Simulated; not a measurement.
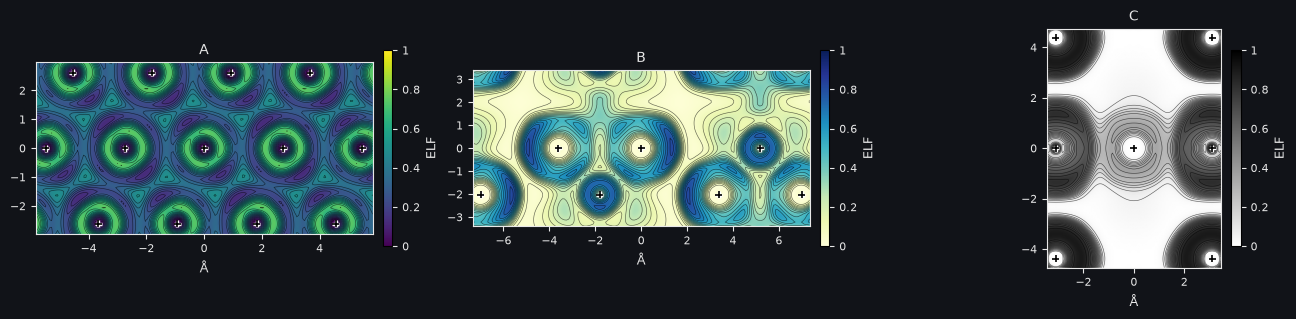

The electron localisation function of 3 systems, each on a plane through atoms (crosses mark nuclei in the plane).

These are results of Kohn-Sham DFT of a periodic cell, HSE06, built-in PAW, not measurements.

System 1: Te₂Mo, the (110) plane of the conventional cell. Space group P6₃/mmc; not relaxed (largest force 0.3 eV/Å).

System 2: CsSnI₃, the (101) plane of the conventional cell. Space group Pm-3m.

```yaml
crystal:
  lattice:
    - [6.20570, 0.00000, 0.00000]
    - [0.00000, 6.20570, 0.00000]
    - [0.00000, 0.00000, 6.20570]
  atoms:
    - { symbol: Cs, position: [0.00000, 0.00000, 0.00000] }
    - { symbol: I, position: [0.50000, 0.50000, 0.00000] }
    - { symbol: I, position: [0.50000, 0.00000, 0.50000] }
    - { symbol: I, position: [0.00000, 0.50000, 0.50000] }
    - { symbol: Sn, position: [0.50000, 0.50000, 0.50000] }
```

System 3: TaW, the (111) plane of the conventional cell. Space group Cmmm; a cell that goes back to a database of computed crystals (as listed there, or changed since), not necessarily the ambient phase; computed pressure about 10 GPa in this cell.

> Match each panel to its system.

Panel A is system 3, TaW: the plane holds W and Ta. Ta–W (2.74 Å): the ELF is about 0.35 at the midpoint. Panel B is system 1, Te₂Mo: the plane holds Te and Mo. Te–Mo (2.72 Å): the ELF is about 0.60 at the midpoint. Panel C is system 2, CsSnI₃: the plane holds Cs, I and Sn. Sn–I (3.10 Å): the ELF peaks at about 0.70 in the valence shell of I, 1.2 Å from its nucleus, and drops to about 0.30 between the two atoms.

Wall times: HSE06 single point (2 atoms), 17 s; HSE06 band structure (2 runs, 5 to 6 atoms), 2 to 2.7 min each. They ran on one NVIDIA H100 GPU, with 2 threads of AMD EPYC 7R13 (Zen 3). Each time covers all that its run computed. The hosts were shared, and the program was a development build.
